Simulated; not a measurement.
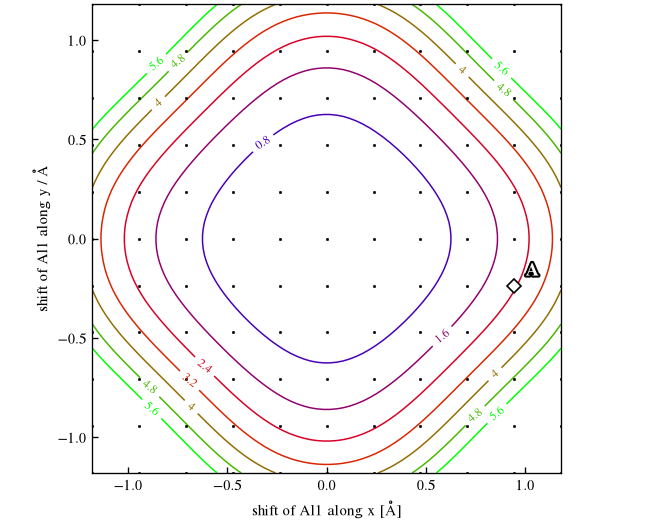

Al (Im-3m, No. 229; 8 atoms in the cell). One atom moved over a plane, all else fixed (x, y and z along the cube axes). Coordinates scanned: (1) shift of Al1 along x; (2) shift of Al1 along y. Nothing is relaxed (all other atoms fixed). The grid has 11 × 11 points; 21 points were computed and 100 follow by symmetry. Energies are in eV per cell, from the lowest grid point. Method: DFT PBE, scalar-relativistic, plane waves, PAW. Settings: cutoff 420 eV, k-mesh 10×10×10, gaussian smearing 0.15 eV, no spin polarisation.

In the figure: contour lines labelled in eV (none above 5.6), dots at the grid points, the point A. Between grid points the surface is interpolated.

**Which way does the force act at A, and how strong is it?**

A, at shift of Al1 along x = 0.944 Å, shift of Al1 along y = −0.236 Å, is not a stationary point. The computed force is 6 eV/Å in the plane, pointing up and left in the picture (components −5.3 and 2.8 eV/Å).

PAW datasets: the set soft_1.

The run behind this (8 atoms in its input) took 4.3 min (wall time) on 4 threads of AMD EPYC 7R43 (Zen 3). Launch command: `dft run input.yaml --threads 4 --pin off --max-ram 8192MiB --backend cpu --events-out ev --progress --plain --runs-dir out`. The host was shared, and the program was a development build.
